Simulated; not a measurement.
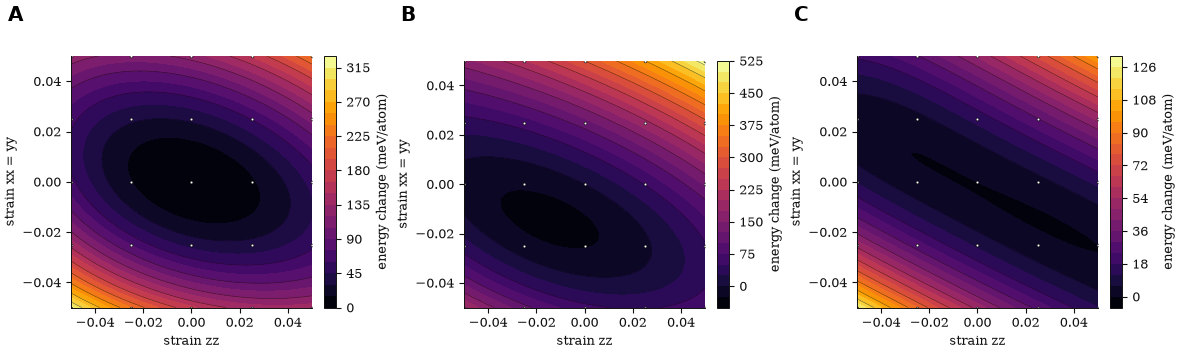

Each panel shows the map of the energy change over strain zz and strain xx = yy for one of these solids: MgPd, Pm-3m (No. 221), 15.8 Å³/atom; Re, Fm-3m (No. 225), 15.4 Å³/atom; TiOs, Pm-3m (No. 221), 14.6 Å³/atom.

Calculation: biaxial strain in the xy plane and strain along z of a crystal, fractional coordinates fixed, by plane-wave density functional theory with PAW datasets, free energies less that of the undisturbed cell, pressure positive in compression. Level: r2SCAN, no spin polarisation.

Match the panels to the solids.

Answer. A is TiOs (energy change from 0 meV/atom to 320 meV/atom); B is Re (energy change from −26 meV/atom to 518 meV/atom); C is MgPd (energy change from 0 meV/atom to 127 meV/atom).

For MgPd, limits of the calculation: reference crystal is not relaxed.

For Re, limits of the calculation: reference crystal is not relaxed.

For TiOs, limits of the calculation: reference crystal is not relaxed.

Time and hardware: 75 of the runs behind this (r2SCAN single point) took 3.5 to 39 s of wall time each (median 13 s), on one thread of various AMD EPYC and Arm Neoverse processors. The hosts were shared, so the times are rough. The program was a development build.
